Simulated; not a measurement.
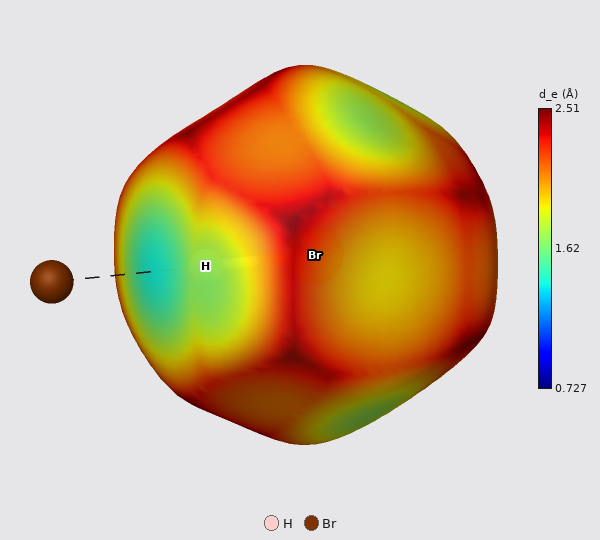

Hirshfeld surface computed for the HBr molecule in HBr (Cmc2_1, No. 36), coloured by d_e. Dashed lines lead to the closest neighbours outside.

The surface is where the fragment's share of the procrystal density (the sum of the densities of spherically averaged neutral Hartree-Fock atoms) equals one half. d_i and d_e are the distances from the surface to the nearest nucleus inside and outside. Van der Waals radii (Alvarez): H 1.20 Å, Br 1.86 Å. X–H bonds are as in the structure, not normalised.

The cell is taken from the geometry relaxed with the program, DFT PBEsol, scalar-relativistic, plane waves, PAW.

```cif
data_structure
_symmetry_space_group_name_H-M 'P 1'
_symmetry_Int_Tables_number 1
_cell_length_a 6.6026
_cell_length_b 5.2854
_cell_length_c 5.2063
_cell_angle_alpha 90.000
_cell_angle_beta 90.000
_cell_angle_gamma 90.000
_cell_volume 181.69
loop_
_atom_site_label
_atom_site_type_symbol
_atom_site_fract_x
_atom_site_fract_y
_atom_site_fract_z
_atom_site_occupancy
H1 H 0.50000 0.46029 0.19242 1
H2 H 0.50000 0.53971 0.69242 1
Br1 Br 0.50000 0.26228 0.98658 1
Br2 Br 0.50000 0.73772 0.48658 1
H3 H 0.00000 0.96029 0.19242 1
H4 H 0.00000 0.03971 0.69242 1
Br3 Br 0.00000 0.76228 0.98658 1
Br4 Br 0.00000 0.23772 0.48658 1
```

Which contact with the surroundings is the closest relative to the atoms' sizes?

Br···H at 2.12 Å, 69 % of the sum of the van der Waals radii.

How is the surface shared among contacts (both directions of a pair summed)?

Br···H 71 %, Br···Br 17 %, H···H 12 %.

Give the size and shape of the surface.

It encloses about 41.9 Å³, has an area of about 61 Å² and a globularity of 0.96 (1 for a sphere).

The PBEsol cell relaxation behind this (4 atoms in its input) took 40 s (wall time) on one thread of Arm Neoverse V1. Command: `dft run input.yaml --threads 1 --pin off --max-ram 2560MiB --backend cpu --events-out ev --progress --plain --runs-dir out`. The host was shared with other jobs. The program was a development build.
